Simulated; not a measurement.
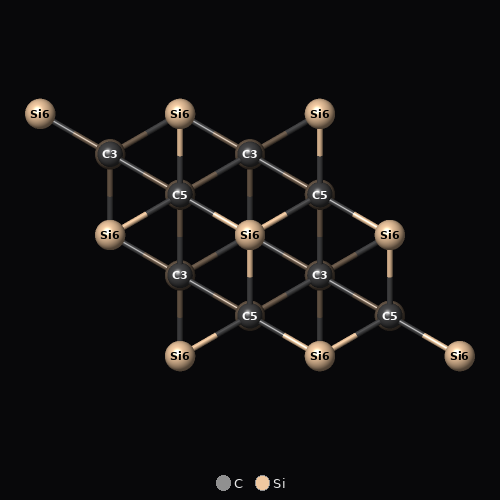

The system is O on a SiC(111) slab cut from the F-43m phase, its upper half relaxed before the scan (6 atoms of substrate and one adsorbate in a 1 × 1 cell); the picture shows it without the atoms that are moved over the map. O is moved over the surface cell; relaxed at each place: the height of the adsorbate's atoms; substrate rigid; the origin of the map has the adsorbate above Si6. Places are given modulo a cell vector. The map is drawn in real space over the plane of the surface. The scan uses a 6 × 6 grid; 10 points were computed and 26 follow by symmetry. Energies: eV, counted from the lowest grid point. Energies and slopes of some neighbouring points disagree (a jump in structure or state, or too coarse a mesh). At some places the adsorbate sinks to or below the level of the top layer. The magnetic moment jumps between some neighbouring points. With one adsorbate in each 1 × 1 cell, its nearest image is 3.1 Å away, so neighbouring adsorbates interact. Theory: DFT PBE, scalar-relativistic, plane waves, PAW. Settings: cutoff 420 eV, k-mesh 9×9×1, gaussian smearing 0.05 eV, spin-polarised.

Range: position of O7 along the first surface vector from 0.000 to 0.833; position of O7 along the second surface vector from 0.000 to 0.833.

### Predict the map.

The lowest grid point is at the top site over a surface Si atom, (0/6, 0/6) of the cell vectors. The highest grid point, a place at or below the level of the top layer, (2/6, 4/6) of the cell vectors, lies 7.58 eV above the lowest. At the lowest point the adsorbate has 1 Si at 1.67 Å as nearest neighbours, at the highest 3 C at 1.79 Å. Its relaxed height above the top atom is 1.67 Å at the lowest and −0.66 Å at the highest point.

| second ↓, first → | 0/6 | 1/6 | 2/6 | 3/6 | 4/6 | 5/6 |
| --- | --- | --- | --- | --- | --- | --- |
| 5/6 | 0.09 | 0.30 | 0.46 | 0.46 | 0.30 | 0.09 |
| 4/6 | 0.25 | 0.46 | 7.58 | 0.46 | 0.25 | 0.22 |
| 3/6 | 0.55 | 0.46 | 0.46 | 0.55 | 1.02 | 1.02 |
| 2/6 | 0.25 | 0.30 | 0.25 | 1.02 | 1.86 | 1.02 |
| 1/6 | 0.09 | 0.09 | 0.22 | 1.02 | 1.02 | 0.22 |
| 0/6 | 0.00 | 0.09 | 0.25 | 0.55 | 0.25 | 0.09 |

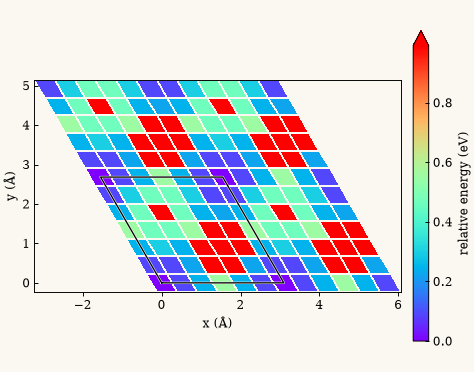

In the figure: one coloured cell a grid point, the outline of one cell of the 2 × 2 shown, one colour for all values above the top of the scale.

Each point was launched as `dft run input.yaml --threads 1 --pin off --max-ram 3072MiB --backend cpu --events-out ev --progress --plain --runs-dir out`. The whole map (10 points run) took 41 min on 1 thread of Intel(R) Xeon(R) Processor @ 2.50GHz (Skylake/Cascade Lake), with other jobs on the host.

PAW datasets: the set soft_1.
